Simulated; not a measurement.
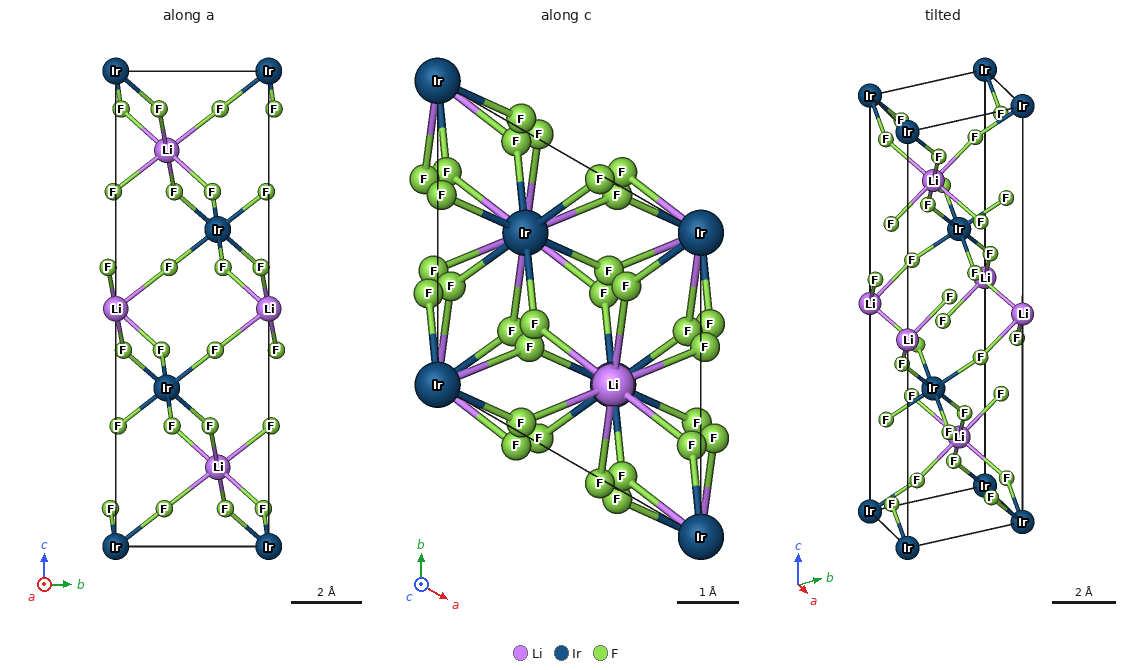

The figure gives a ball-and-stick picture of the atoms, viewed along the a axis, along the c axis and slightly off an axis. Thin lines show the conventional unit cell, with boundary atoms drawn in all their periodic places.

Cell constants: a = 5.06 Å, b = 5.06 Å, c = 13.63 Å, α = 90.00°, β = 90.00°, γ = 120.00°.

> Which compound is drawn?

LiIrF6. The cell holds 3 Li, 3 Ir, 18 F, counting shared atoms by their share.

> What is F bonded to?

Each F has one Li and one Ir in a bent arrangement (about 2.0 Å to Li, 1.9 Å to Ir).

> To which atoms is each Ir bonded?

Each Ir has six F in an octahedral arrangement at about 1.9 Å.

> What extended units do the bonds make?

With all bonds counted the structure is a three-dimensional framework. Leaving out the bonds to Li, what remains is separate IrF6 groups.

The structure was taken from a structure as deposited in the Crystallography Open Database. Earlier steps of the study may have refined or changed the cell and positions. It went into a calculation with the program.

At this level of theory the cell isn't at rest (compressed, at 7 GPa and force components up to 0.7 eV/Å), so its distances can differ from those at equilibrium, the more so the softer the solid.

Timing: the run behind this (8 atoms in its input) took 7 s (wall time) on 2 threads (processor not recorded). The program was a development build.
